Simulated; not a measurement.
Convergence test: the plane-wave cutoff (density cutoff scaled with it) is varied and all else is held.
- system: GeSbTe₃ (R3m, 5 atoms in the cell)
- method: DFT PBEsol, scalar-relativistic, plane waves, PAW; 12×12×12 k-mesh, Gaussian smearing of 0.1 eV
ΔE is the free energy less its value at the largest setting, 850 eV.
Dashed lines or grey bands mark the tolerance: 1 meV/atom and 0.1 GPa.
On logarithmic panels, open markers lie below the reference value and filled ones above.
The pressure holds the program's Pulay correction for the finite basis; without it, low cutoffs would be much further off.
The atoms sit off their equilibrium sites.
Values: 150 eV, 200 eV, 250 eV, 300 eV, 350 eV, 380 eV, 420 eV, 460 eV, 520 eV, 600 eV, 700 eV and 850 eV.

### How do the results converge (to 1 meV/atom and 0.1 GPa)?

The free energy is within 1 meV/atom of the largest setting's value from 460 eV on. It is off by 56000 meV/atom at 150 eV, 78 meV/atom at 300 eV and 1.3 meV/atom at 420 eV (always above it). The pressure is within 0.1 GPa of the largest setting's value from 300 eV on. It is off by 5.9 GPa at 150 eV, 1 GPa at 200 eV and 0.15 GPa at 250 eV. The smaller bases give higher energies, which fall towards the limit as the basis grows.

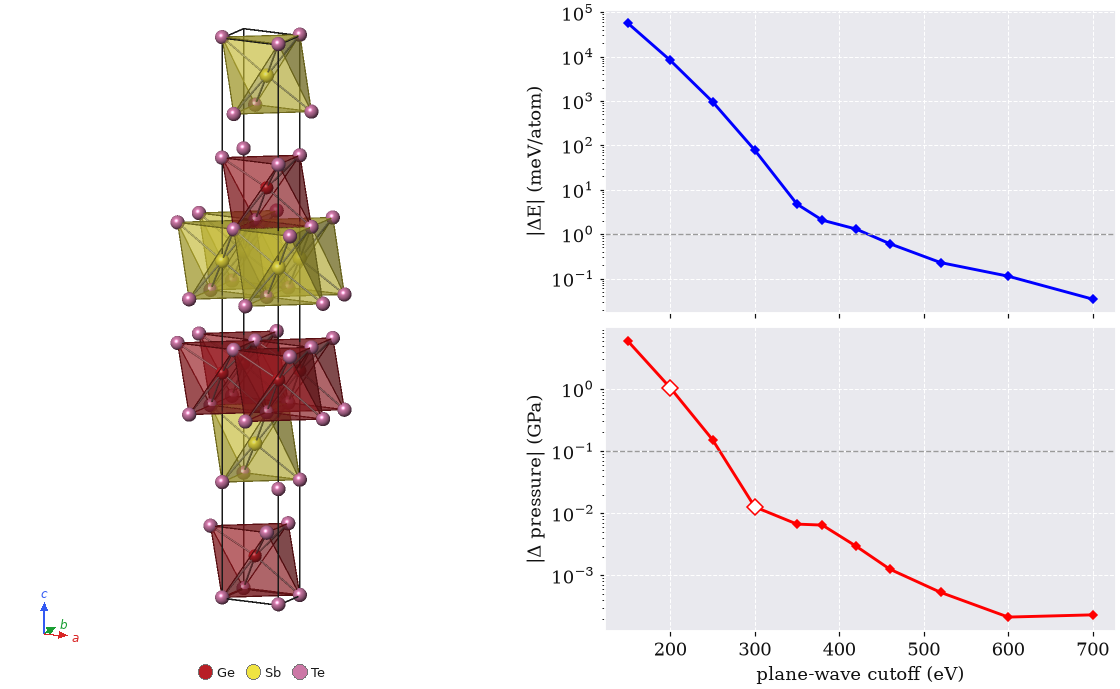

Beside the plot: the structure in its conventional cell.

Run times: 12 timed runs behind this (PBEsol single point; inputs of 5 atoms) took 62 s to 9.8 min of wall time each (median 3.1 min), on one thread of Intel Xeon at 2.5 GHz (Skylake/Cascade Lake) or Intel Xeon at 2.7 GHz. Launch command: `dft run input.yaml --threads 1 --pin off --max-ram 2560MiB --backend cpu --events-out ev --progress --plain --runs-dir out`. The hosts were shared with other jobs. The program was a development build.
